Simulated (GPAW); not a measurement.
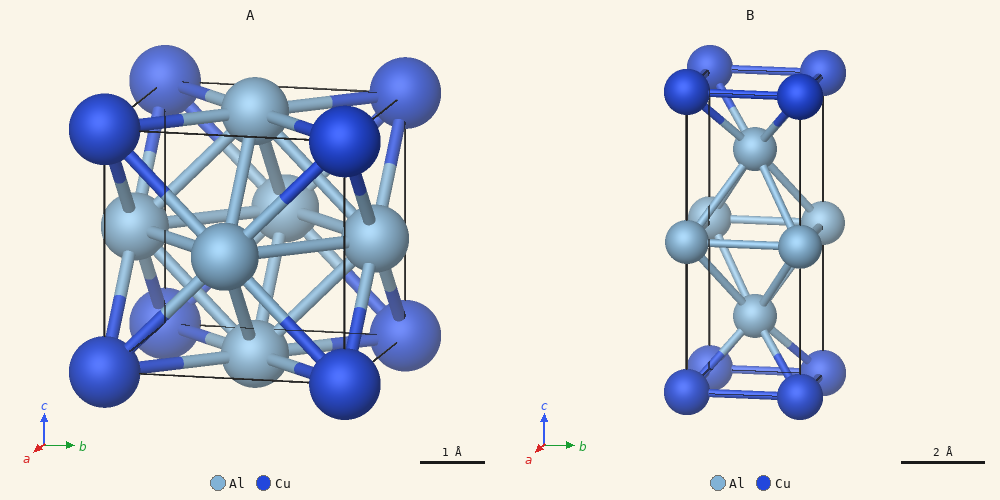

Two structures of Al₃Cu, each relaxed (cell and atoms) at zero pressure; conventional cells in solid outline, small ones repeated, each panel with its own scale. Alike in all runs: GPAW 26.7.0; functional PBEsol; potentials PAW data sets generated in the run's folder for this functional; cutoff 600 eV; occupations fermi-dirac, width 0.05 eV; no spin polarisation; no spin-orbit coupling.

Question: Name the structure in each panel.

Answer: A: Cu₃Au (L1₂) type, Pm-3m; B: 4 atoms a cell on a primitive tetragonal lattice, P4/mmm.

Question: Rank them by energy, lowest first.

Answer: B, then A (+48 meV/atom), static energies at zero smearing.

Question: Collect the results in a table.

Answer:
| panel | space group | E − E(lowest) (meV/atom) | volume (Å³/atom) |
| --- | --- | --- | --- |
| B | P4/mmm | 0 | 14.7 |
| A | Pm-3m | 48 | 14.8 |

The starts are database entries or structure types tried for this composition, and the most stable form need not be among them. Approximate functionals can misorder forms that lie within a few tens of meV/atom, as they do the rutile and anatase forms of TiO₂.

Caveat: the grids may change between steps.

Run times: of two timed runs behind this (PBEsol cell relaxation; inputs of 4 atoms), the shorter took 65 s of wall time and the longer 1.9 min, on one thread of Arm Neoverse V2 or Intel Xeon Platinum 8259CL (Skylake/Cascade Lake). The hosts were shared with other jobs, which can slow a run.
